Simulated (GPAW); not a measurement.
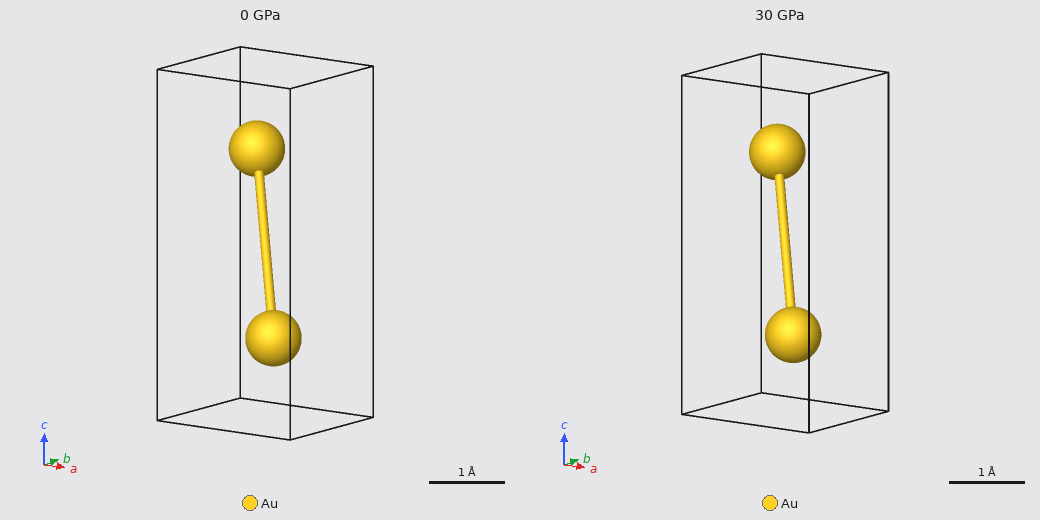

Au, hexagonal close-packed (Mg type), space group P6₃/mmc (No. 194), relaxed (cell and atoms) under a series of hydrostatic pressures; the conventional cell is drawn at the lowest and the highest, to one scale (sticks follow a distance rule). The start was a structure as deposited in the Crystallography Open Database. This isn't the form of Au at room conditions, which is fcc.

Alike in all runs: GPAW 26.7.0; functional PBEsol; potentials PAW data sets generated in the run's folder for this functional; cutoff 600 eV; k mesh 8 × 8 × 4 on the run's cell of 2 atoms; occupations fermi-dirac, width 0.05 eV; no spin polarisation; no spin-orbit coupling.

```tsv
pressure (GPa)	volume (Å³/atom)	a (Å)	c (Å)
0.0	17.354	2.912	4.726
2.0	17.148	2.898	4.715
5.0	16.874	2.881	4.695
10.0	?	?	?
20.0	15.843	2.819	4.606
30.0	15.332	2.787	4.560
```

Fit a third-order Birch-Murnaghan equation to the rows given and use it to fill in the volume that is left out.

Answer. The fit gives V0 = 17.35 Å³/atom, B0 = 166 GPa and B0′ = 6.2, which puts the volume at 10.0 GPa at 16.48 Å³/atom. The run gave volume 16.478 Å³/atom; a 2.857 Å; c 4.661 Å.

Which axis yields most up to 30 GPa?

Answer. The a axis: a −4.3 %, c −3.5 %, against −11.7 % in volume.

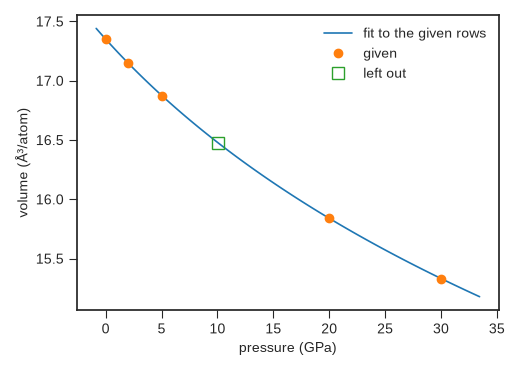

Volume against pressure, with the fit. The structure was kept in its own symmetry, so a change to another phase within this range wouldn't be seen.

Caveat: later steps reuse the first step's grids; spin-orbit coupling is left out, which matters for Au, if less for volumes and forces than for levels.

Run times: 6 timed runs behind this (PBEsol cell relaxation; inputs of 2 atoms) took 90 s to 2.2 min of wall time each (median 2 min), on one thread of Arm Neoverse V2. The hosts were shared with other jobs, which can slow a run.
